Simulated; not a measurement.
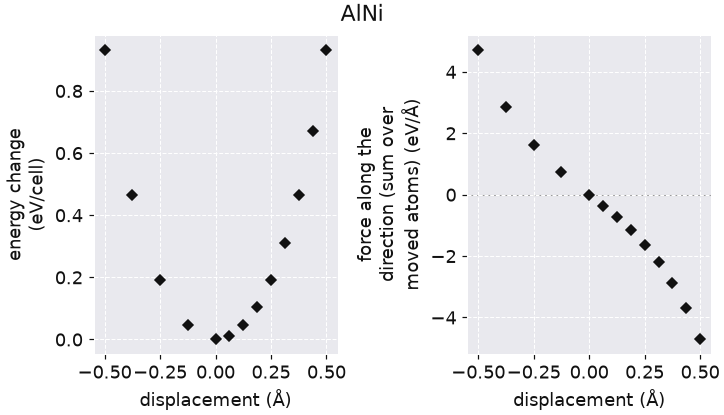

Plotted: energy change and force along the direction (sum over moved atoms) against displacement for AlNi, space group Pm-3m (No. 221).

Structure:
```
CELL_PARAMETERS angstrom
2.89308 0.00000 0.00000
0.00000 2.89308 0.00000
0.00000 0.00000 2.89308
ATOMIC_POSITIONS crystal
Al 0.00000 0.00000 0.00000
Ni 0.50000 0.50000 0.50000
```

Computed with an electronic-structure code: all atoms of one element of a crystal moved along a line, all else fixed, by plane-wave density functional theory with PAW datasets, free energies less that of the undisturbed cell; scalar-relativistic. Level: PBE, no spin polarisation.

wave cutoff 420 eV; k mesh 20×20×20; occupations Gaussian; smearing width 0.15 eV; k shift (0, 0, 0) (mesh steps); start relaxed; moved element Ni; direction (−0.5774, −0.5774, −0.5774) (Cartesian unit vector).

The points at displacement −0.375, −0.125, 0.25 and 0.5 follow from computed ones by symmetry.

Q: Is the starting structure at a minimum along this coordinate?

A: Yes: the energy rises on both sides of the starting structure, which is therefore a minimum along this path.

Q: What does the force along the direction (sum over moved atoms) do across the range?

A: It falls from 4.72 eV/Å at displacement −0.5000 Å to −4.72 eV/Å at 0.5000 Å, and changes sign near 0.00 Å.

Q: What does the calculation give for the harmonic force constant k (E = k x²/2 near the start)?

A: 5.67 eV/Å².

Note: no spin polarisation, a magnetic state may lie lower.

Time and hardware: 9 of the runs behind this (PBE single point; inputs of 2 atoms) took 2.1 to 9.5 s of wall time each (median 6.6 s), on one thread of AMD EPYC 9R45 (Zen 5). Launch command: `dft run input.yaml --threads 1 --pin off --max-ram 2560MiB --backend cpu --events-out ev --progress --plain --runs-dir out`. The hosts were shared, so the times are rough. The program was a development build.
